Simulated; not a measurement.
**Sr3Ti2O7: field-gradient calculation**

The run: field-gradient calculation of Sr3Ti2O7 (I4/mmm, 12 atoms in the cell). Method and program: DFT, PBE, plane waves, PAW, no spin polarisation.

The structure derives from an entry of the Crystallography Open Database. Some settings of this run were made unusual or wrong on purpose.

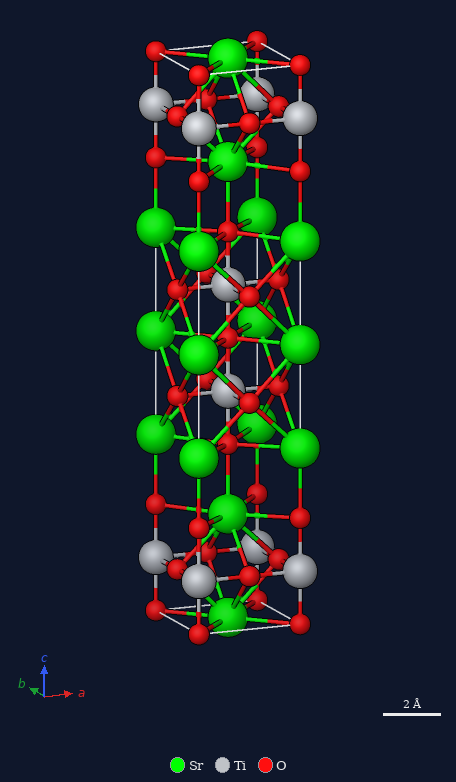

The structure as given in the input (ball-and-stick view of the cell 2 times as large as that of the calculation, set on its symmetry axes, seen slightly off an axis).

Outcome

| quantity | value |
| --- | --- |
| outcome | converged |
| space group (tolerance 0.01 Å) | I4/mmm (139) |
| electrons treated | 96 |
| free energy | −19623.7043 eV |
| Fermi energy | 10.417 eV |
| gap on the k-point mesh | 2.06 eV |
| pressure | 4.44 GPa |
| field gradient V_zz (10²¹ V/m²) | Sr 0.45, Sr −3.03, Sr −3.03, Ti −1.78, Ti −1.78, O 0.58, O −0.57, O −0.57 (the first 8 of 12 sites) |
| largest force (length of the vector), held atoms and coordinates included | 1.063 eV/Å |
| hardware | 1 thread of AMD EPYC (Zen 4), 64 GiB of memory available, shared host |
| wall time | 61 s |
| peak memory | 1.2 GiB |

The input was spoiled on purpose: a mesh that breaks the symmetry (`kpoints.mp_grid.grid`). It hardly changed the energy here: the run converged to that of the sound run within 1 meV per atom. Warnings of the run: the field gradients leave out spin–orbit coupling; the k-point mesh lowers the symmetry that the run can use.

The input
```yaml
crystal:
  lattice:
    - [-1.9495, 1.9495, 10.2]
    - [1.9495, -1.9495, 10.2]
    - [1.9495, 1.9495, -10.2]
  atoms:
    - { symbol: Sr, position: [0.5, 0.5, 0.0] }
    - { symbol: Sr, position: [0.315, 0.315, 0.0] }
    - { symbol: Sr, position: [0.685, 0.685, 0.0] }
    - { symbol: Ti, position: [0.095, 0.095, 0.0] }
    - { symbol: Ti, position: [0.905, 0.905, 0.0] }
    - { symbol: O, position: [0.0, 0.0, 0.0] }
    - { symbol: O, position: [0.19, 0.19, 0.0] }
    - { symbol: O, position: [0.81, 0.81, 0.0] }
    - { symbol: O, position: [0.595, 0.095, 0.5] }
    - { symbol: O, position: [0.095, 0.595, 0.5] }
    - { symbol: O, position: [0.405, 0.905, 0.5] }
    - { symbol: O, position: [0.905, 0.405, 0.5] }
kpoints:
  mp_grid: { grid: [7, 6, 8] }
scf:
  occupations: { method: fermi_dirac, width: 0.02 }
  max_iter: 75
hamiltonian:
  xc: pbe
  pseudopotentials: { kind: paw, frozen_core: stored }
output:
  forces: true
  stress: true
  populations: true
  efg: { quadrupole_moments_barn: { Sr: 0.305, Ti: 0.247, O: -0.02558 } }
```

Launch command:
```bash
dft run input.yaml --threads 1 --pin off --max-ram 3072MiB --backend cpu --events-out ev --progress --plain --runs-dir out
```

What the program printed
```
Warning: crystal.symmetry: narrowed to the stabiliser of the k-point mesh — unitary ops 16 → 2; excluded 14 operations that carry a point of the 7×6×8 mesh (shift [0, 0, 0]) off the mesh (the run samples exactly the mesh kpoints.mp_grid names, as under crystal.symmetry.detect: false, and its converged state has the mesh's symmetry, not the crystal's; ε∞, the Born charges and the force constants of a linear response (`dielectric:` by the response, `phonons.method: dfpt`) are averaged over those of the crystal's operations that the state keeps within a tolerance, where `mesh_tensors`, `unaveraged_element` or `gamma_mean_max_change_ev_ang2` stands beside them; a row that `dielectric.field_direction` solves alone is averaged likewise, with nothing beside; a Γ-centred mesh of equal divisions is mapped onto itself by every operation and keeps the whole group, as does a half-shifted one under kpoints.further_shifts: images)
basis.fft_grid_basis auto: the FFT boxes are laid along the combinations [[1, 0, 1], [0, 1, 1], [0, 0, 1]] of the cell's own vectors, 3.899, 3.899 and 10.566 Å long. The dense box has 27×27×72 points. Along the cell's own vectors, as sized, it would have 72×72×72, 7.11 times as many. Of the 16 symmetry operations that the crystal satisfies within crystal.symmetry.tolerance (time reversal apart; of a slab, those that keep its plane) the dense box along the cell's own vectors carries 16, and the one as laid loses 12 of those. basis.fft_grid_basis: typed keeps the cell's own vectors: state it where this run's energies or levels are differenced outside the engine with another run's, or held beside a run that keeps those vectors.
Sr: output.efg is read without spin–orbit coupling, which moves field gradients at and beside such atoms by some per cent and up to a factor of two; PAW files take it under magnetization.noncollinear and magnetization.spin_orbit
Engine: dft, x86_64-unknown-linux-gnu
Pseudopotentials: kind: paw
Pseudopotential: Sr, paw, valence charge 10, recommended cutoff 420 eV (normal), Sr.paw
Pseudopotential: Ti, paw, valence charge 12, recommended cutoff 420 eV (normal), Ti.paw
Pseudopotential: O, paw, valence charge 6, recommended cutoff 420 eV (normal), O.paw
Functional definition: PBE
  parameter kappa = 0.804
  parameter beta = 0.06672455060314922
  exchange = pbe_x(kappa = kappa, mu = beta*pi^2/3)
  correlation = pbe_c(beta = beta)
Crystal: 12 atoms, lattice volume = 155.062 Å³
Basis set: ecut = 420 eV, 3055 PW (Γ), FFT grids on a1+a3, a2+a3, a3, exchange–correlation on 54×54×144 points (8 copies of the dense FFT grid, shifted against one another)
Bands: 60, of which v1, the nominal top of the filled ones, is band 48 counted from 1 (47 counted from 0)
Symmetry: 2 space group operations
k-points: 170 of 336
Non-local potential: Sr, projectors of the file, l = 0: 3, l = 1: 2, l = 2: 2
Non-local potential: Ti, projectors of the file, l = 0: 3, l = 1: 2, l = 2: 3, l = 3: 1
Non-local potential: O, projectors of the file, l = 0: 2, l = 1: 2, l = 2: 1
PAW form: soft (Blöchl's): semilocal exchange-correlation on the pseudo side does not see the compensation charge
PAW one-centre angular grid: Sr, 110 points (default); XC on 64 Gauss nodes
PAW one-centre angular grid: Ti, 590 points (default); XC on 64 Gauss nodes
PAW one-centre angular grid: O, 110 points (default); XC on 64 Gauss nodes
Initial density: superposition of atomic densities (neutral atoms: chi_scale 0, normalization atom), corrected by the library's trained network
Initial wavefunctions: pseudopotential atomic-orbital guess
Functional: x = pbe(κ = 0.804, μ = 0.2195149727645171), c = pbe(β = 0.06672455060314922)
SCF iter   1: F=—  HF=-19623.702260 eV  |F-HF|=—  |Δ(HF+E_count)|=         —  Δρ=1.65e-3  dr2=1.99e-3  ethr=1.77e-3  ⟨swp⟩=9.2  Hψ=49857  notcnv=0  defer=41
preconditioner: auto → Resta (q_TF=auto, 2.519 Å⁻¹)  ε∞=5.0  [insulator: Δε(μ)=2.059 eV  Ē_g=12.783 eV  σ=0.020 eV  W_gap=1.00  n_scr=44 (ndim 8)  ℏωp=25.7 eV  f_vac=0.016  D(μ)=0.00/eV (n_scr^D=0)  ε∞_Penn≈5.0]
SCF iter   2: F=—  HF=-19623.704211 eV  |F-HF|=—  |Δ(HF+E_count)|=   1.95e-3  Δρ=9.13e-4  dr2=8.93e-4  ethr=2.07e-6  ⟨swp⟩=3.1  Hψ=23853  notcnv=0  defer=1020
SCF iter   3: F=—  HF=-19623.704418 eV  |F-HF|=—  |Δ(HF+E_count)|=   2.07e-4  Δρ=4.71e-4  dr2=1.90e-4  ethr=9.30e-7  ⟨swp⟩=2.0  Hψ=13776  notcnv=0  defer=1020
SCF iter   4: F=—  HF=-19623.704530 eV  |F-HF|=—  |Δ(HF+E_count)|=   1.12e-4  Δρ=2.33e-4  dr2=4.82e-5  ethr=1.97e-7  ⟨swp⟩=2.0  Hψ=15463  notcnv=0  defer=1020
SCF iter   5: F=—  HF=-19623.704277 eV  |F-HF|=—  |Δ(HF+E_count)|=   2.53e-4  Δρ=6.67e-5  dr2=8.28e-6  ethr=5.02e-8  ⟨swp⟩=2.0  Hψ=15065  notcnv=0  defer=1020
SCF iter   6: F=—  HF=-19623.704279 eV  |F-HF|=—  |Δ(HF+E_count)|=   2.12e-6  Δρ=3.88e-5  dr2=2.91e-6  ethr=8.63e-9  ⟨swp⟩=2.0  Hψ=12439  notcnv=0  defer=1020
SCF iter   7: F=—  HF=-19623.704279 eV  |F-HF|=—  |Δ(HF+E_count)|=   4.09e-7  Δρ=1.07e-5  dr2=2.91e-7  ethr=3.03e-9  ⟨swp⟩=2.0  Hψ=14099  notcnv=0  defer=1020
SCF iter   8: F=-19623.704280 eV  HF=-19623.704280 eV  |F-HF|=8.64e-9  |Δ(HF+E_count)|=   2.41e-7  Δρ=4.15e-6  dr2=3.19e-8  ethr=1.04e-10  ⟨swp⟩=13.2  Hψ=50582  notcnv=0
SCF 1 converged in 8 iterations: F = -19623.704280 eV  dr2 = 3.19e-8
  greatest PAW one-centre occupation: 0.999 electrons in one spin orbital (limit 2), on the Ti atom at site 4 (counted from 0), in its partial waves of l = 0
SCF converged after 8 iterations
Free energy (F): -19623.704280 eV
Harris-Foulkes:  -19623.704280 eV  (|F-HF|=8.64e-9)
Internal energy: -19623.704280 eV  (E = F + TS)
E sigma→0 (E₀):  -19623.704280 eV
Fermi energy:    10.416755 eV
--- Per-component energies (eV) ---
  E_band       = -490.409315
  E_kinetic    = 2521.419369
  E_local      = -6604.138796  (includes V_loc(G=0)·N_el)
  E_nonlocal   = 946.131350
  E_hartree    = 2377.932074
  E_xc         = -1243.007409
  E_vxc        = -1404.623716  (∫ρ·V_xc dr)
  E_paw        = -11280.213215  (= ΣΔE_a)
  E_vpaw       = -705.078744  (= ΣTr[D̂ρ^β])
  E_aug_tail   = 0.017566  (compensation charges beyond the density's cutoff)
  E_ewald      = -6341.845219
  E_smearing   = -0.000000  (= −TS)
  E_closure    = 0.000000  (closes the sum)
  Σ components = -19623.704280   (vs F -19623.704280, Δ=0.00e0)
--- Forces (eV/Å), atoms counted from 1 ---
  atom   1  Sr     0.00000000     0.00000000     0.00000000
  atom   2  Sr    -0.00000189    -0.00000160     0.28274014
  atom   3  Sr     0.00000189     0.00000160    -0.28274014
  atom   4  Ti     0.00000187     0.00000377     0.58750259
  atom   5  Ti    -0.00000187    -0.00000377    -0.58750259
  atom   6  O      0.00000000     0.00000000     0.00000000
  atom   7  O     -0.00000922    -0.00000019     1.06310199
  atom   8  O      0.00000922     0.00000019    -1.06310199
  atom   9  O     -0.00000338     0.00000043    -0.11791184
  atom  10  O      0.00000087    -0.00000305    -0.11790731
  atom  11  O      0.00000338    -0.00000043     0.11791184
  atom  12  O     -0.00000087     0.00000305     0.11790731
  max |Σ_I F_I| component: 0.00e0 eV/Å
--- Stress (GPa, compression-positive) ---
        3.803880      -0.000010      -0.000049
       -0.000010       3.803722       0.000023
       -0.000049       0.000023       5.704801
  P = ⅓ Tr σ = 4.4375 GPa (44.375 kbar)
--- PAW observables at the nuclei: V_zz in 10²¹ V/m², potentials from the cell's mean, atoms counted from 1 ---
  atom   1  Sr V_zz =    +0.452663   η = 0.0005   by run symmetry: allowed   C_q = +3.3383 MHz
            electrostatic potential = -5512.128277 V   contact ρ = none
  atom   2  Sr V_zz =    -3.031130   η = 0.0001   by run symmetry: allowed   C_q = -22.3542 MHz
            electrostatic potential = -5512.014078 V   contact ρ = none
  atom   3  Sr V_zz =    -3.031130   η = 0.0001   by run symmetry: allowed   C_q = -22.3542 MHz
            electrostatic potential = -5512.014078 V   contact ρ = none
  atom   4  Ti V_zz =    -1.777628   η = 0.0002   by run symmetry: allowed   C_q = -10.6168 MHz
            electrostatic potential = -2529.007356 V   contact ρ = none
  atom   5  Ti V_zz =    -1.777628   η = 0.0002   by run symmetry: allowed   C_q = -10.6168 MHz
            electrostatic potential = -2529.007356 V   contact ρ = none
  atom   6  O  V_zz =    +0.581813   η = 0.0004   by run symmetry: allowed   C_q = -0.3599 MHz
            electrostatic potential = -626.406671 V   contact ρ = none
  atom   7  O  V_zz =    -0.568790   η = 0.0004   by run symmetry: allowed   C_q = +0.3518 MHz
            electrostatic potential = -626.507967 V   contact ρ = none
  atom   8  O  V_zz =    -0.568790   η = 0.0004   by run symmetry: allowed   C_q = +0.3518 MHz
            electrostatic potential = -626.507967 V   contact ρ = none
  atom   9  O  V_zz =    +1.219432   η = 0.8163   by run symmetry: allowed   C_q = -0.7542 MHz
            electrostatic potential = -626.292316 V   contact ρ = none
  atom  10  O  V_zz =    +1.219187   η = 0.8166   by run symmetry: allowed   C_q = -0.7541 MHz
            electrostatic potential = -626.292308 V   contact ρ = none
  atom  11  O  V_zz =    +1.219432   η = 0.8163   by run symmetry: allowed   C_q = -0.7542 MHz
            electrostatic potential = -626.292316 V   contact ρ = none
  atom  12  O  V_zz =    +1.219187   η = 0.8166   by run symmetry: allowed   C_q = -0.7541 MHz
            electrostatic potential = -626.292308 V   contact ρ = none
--- Band table (eV; the first three rows and the last of 170) ---
  k-point 0: bands = ["-46.7575", "-46.7568", "-23.3719", "-23.3213", "-23.2423", "-23.0501", "-23.0501", "-23.0484", "-23.0484", "-23.0040", "-23.0029", "-8.2123", "-8.0180", "-7.0147", "-6.9939", "-6.9930", "-6.4655", "-6.4104", "-5.3853", "-5.3853", "-5.2658", "-5.2658", "-5.1816", "-5.1816", "-5.0858", "-4.9496", "-4.7133", "5.8227", "6.6210", "6.6210", "6.6211", "6.6211", "6.8463", "6.9426", "7.4682", "7.4682", "7.5558", "7.5748", "7.9511", "8.0276", "8.0276", "8.3988", "8.3988", "8.8535", "8.8535", "9.0925", "9.1127", "9.1127", "11.4369", "11.5290", "11.9633", "11.9633", "13.1061", "13.1061", "13.9225", "13.9390", "13.9459", "14.1061", "14.6682", "15.1472"]
  k-point 1: bands = ["-46.7571", "-46.7564", "-23.3628", "-23.3202", "-23.2388", "-23.0607", "-23.0589", "-23.0548", "-23.0486", "-23.0117", "-23.0048", "-8.0726", "-7.9382", "-7.0398", "-7.0299", "-6.9789", "-6.6091", "-6.5393", "-5.3901", "-5.2669", "-5.2626", "-5.1744", "-5.1592", "-5.0851", "-5.0579", "-4.8544", "-4.7285", "5.8010", "6.1176", "6.3375", "6.5161", "6.5340", "6.6041", "6.7888", "6.8164", "7.1380", "7.3795", "7.7019", "7.7403", "8.2597", "8.2630", "8.2778", "8.3217", "8.4313", "8.5512", "8.6457", "8.7912", "9.1039", "12.0115", "12.0824", "12.1068", "12.1852", "13.0975", "13.1555", "14.3356", "14.5108", "14.6585", "14.6888", "15.0972", "15.6486"]
  k-point 2: bands = ["-46.7562", "-46.7555", "-23.3412", "-23.3143", "-23.2190", "-23.0860", "-23.0841", "-23.0731", "-23.0561", "-23.0313", "-23.0098", "-7.7521", "-7.7115", "-7.0619", "-6.9801", "-6.9461", "-6.7417", "-6.5931", "-5.3940", "-5.3517", "-5.2904", "-5.2062", "-5.0834", "-5.0604", "-4.9339", "-4.7681", "-4.7070", "5.5111", "5.6858", "5.9140", "5.9489", "6.1183", "6.1896", "6.3016", "6.4328", "6.4891", "6.6243", "6.8607", "7.3084", "7.8957", "7.9868", "8.3804", "8.4434", "8.5628", "8.5694", "8.6986", "8.9207", "9.0137", "12.6618", "12.7455", "12.9013", "13.0029", "13.2697", "13.4034", "14.8681", "15.2096", "15.7363", "16.0869", "16.1100", "16.5449"]
  k-point 169: bands = ["-46.7558", "-46.7551", "-23.3299", "-23.3107", "-23.2076", "-23.0965", "-23.0946", "-23.0836", "-23.0636", "-23.0402", "-23.0108", "-7.6750", "-7.5188", "-7.0750", "-6.9327", "-6.9154", "-6.7429", "-6.5519", "-5.4431", "-5.3642", "-5.3352", "-5.2463", "-5.1088", "-5.0144", "-4.9489", "-4.8111", "-4.7293", "5.3426", "5.5354", "5.8205", "5.8809", "5.9049", "5.9358", "6.0162", "6.1618", "6.1885", "6.4443", "6.7036", "7.3470", "7.8142", "8.0164", "8.2687", "8.5467", "8.6615", "8.7463", "8.7663", "8.8788", "9.1479", "12.9206", "12.9799", "13.2013", "13.3111", "13.4028", "13.5135", "15.0228", "15.2657", "15.8041", "16.5999", "16.6604", "16.6666"]
--- Löwdin populations: 12 sites ---
  site symbol       q [e]
     0     Sr      8.2668
     1     Sr      8.2982
     2     Sr      8.2982
     3     Ti     10.8195
     4     Ti     10.8195
     5      O      6.8743
     6      O      7.0697
     7      O      7.0697
     8      O      6.8884
     9      O      6.8884
    10      O      6.8884
    11      O      6.8884
  spilling = 0.009690 (of n_electrons = 96.000000)
```

File populations.tsv
```
# site	symbol	l	j	q
# orbitals = lowdin
# n_electrons = 96.000000
# spilling = 0.009690
0	Sr	0_4S	-	1.954072
0	Sr	0_5S	-	0.338179
0	Sr	1_4P	-	5.974558
1	Sr	0_4S	-	1.957126
1	Sr	0_5S	-	0.366225
1	Sr	1_4P	-	5.974884
2	Sr	0_4S	-	1.957126
2	Sr	0_5S	-	0.366225
2	Sr	1_4P	-	5.974884
3	Ti	0_3S	-	1.907526
3	Ti	0_4S	-	0.496070
3	Ti	1_3P	-	5.987611
3	Ti	2_3D	-	2.428296
4	Ti	0_3S	-	1.907526
4	Ti	0_4S	-	0.496070
4	Ti	1_3P	-	5.987611
4	Ti	2_3D	-	2.428296
5	O	0_2S	-	1.785355
5	O	1_2P	-	5.088953
6	O	0_2S	-	1.837694
6	O	1_2P	-	5.232054
7	O	0_2S	-	1.837694
7	O	1_2P	-	5.232054
8	O	0_2S	-	1.785235
8	O	1_2P	-	5.103175
9	O	0_2S	-	1.785235
9	O	1_2P	-	5.103174
10	O	0_2S	-	1.785235
10	O	1_2P	-	5.103175
11	O	0_2S	-	1.785235
11	O	1_2P	-	5.103174
```
